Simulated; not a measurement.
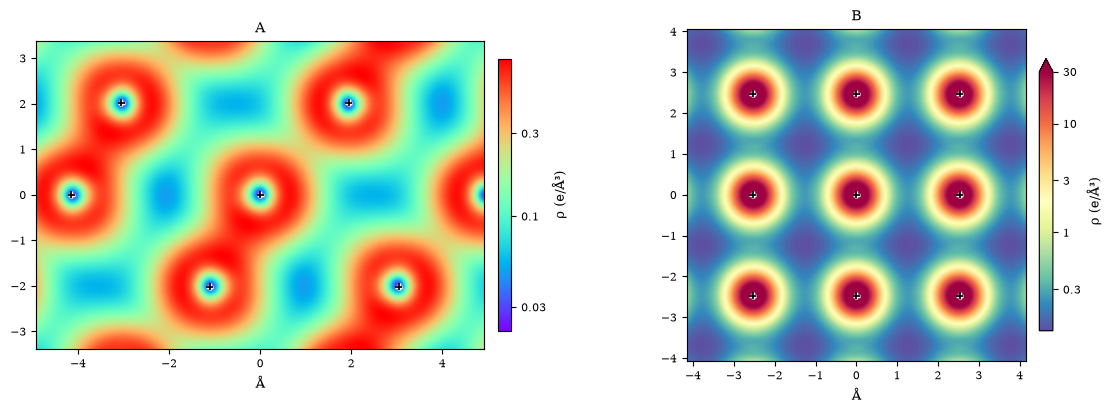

The valence pseudo-density of 2 systems, each on a plane through atoms (crosses mark nuclei in the plane).

The calculation used DFT PBEsol, scalar-relativistic, plane waves, PAW.

System 1: P, the (110) plane of the conventional cell. Space group R-3m; a cell that goes back to a database of computed crystals (as listed there, or changed since), not necessarily the ambient phase; not relaxed (largest force 0.4 eV/Å); computed pressure about −3 GPa in this cell.

```
P
1.0
     3.49874    0.00000    0.00000
    -1.74937    3.02999    0.00000
     0.00000    0.00000    9.13697
P
6
Direct
  0.00000 0.00000 0.22708
  0.66667 0.33333 0.56041
  0.33333 0.66667 0.89375
  0.66667 0.33333 0.10625
  0.33333 0.66667 0.43959
  0.00000 0.00000 0.77292
```

System 2: Cu, the (010) plane of the conventional cell. Space group Cmcm; a structure from a database of computed crystals, not necessarily the ambient phase; changed on purpose from its base cell (strain +0.040 along x and y, +0.000 along z, atoms carried along); computed pressure about −10 GPa in this cell; computed without spin polarisation.

```cif
data_structure
_symmetry_space_group_name_H-M 'P 1'
_symmetry_Int_Tables_number 1
_cell_length_a 2.5344
_cell_length_b 8.2709
_cell_length_c 2.4755
_cell_angle_alpha 90.000
_cell_angle_beta 90.000
_cell_angle_gamma 90.000
_cell_volume 51.89
loop_
_atom_site_label
_atom_site_type_symbol
_atom_site_fract_x
_atom_site_fract_y
_atom_site_fract_z
_atom_site_occupancy
Cu1 Cu 0.00000 0.86613 0.75000 1
Cu2 Cu 0.50000 0.36613 0.75000 1
Cu3 Cu 0.00000 0.13387 0.25000 1
Cu4 Cu 0.50000 0.63387 0.25000 1
```

> Which map belongs to which system?

Panel A is system 1, P: the plane holds P. P–P (2.30 Å): the density is about 0.67 e/Å³ at the midpoint. Panel B is system 2, Cu: the plane holds Cu. Cu–Cu (2.48 Å): the density is about 0.31 e/Å³ at the midpoint.

Cost: of two timed runs behind this (PBEsol single point; inputs of 2 atoms), the shorter needed 20 s of wall time and the longer 50 s, on one thread of Intel Xeon at 2.7 GHz. Launch command: `dft run input.yaml --threads 1 --pin off --max-ram 2560MiB --backend cpu --events-out ev --progress --plain --runs-dir out`. The hosts were shared, so the times are rough. The program was a development build.
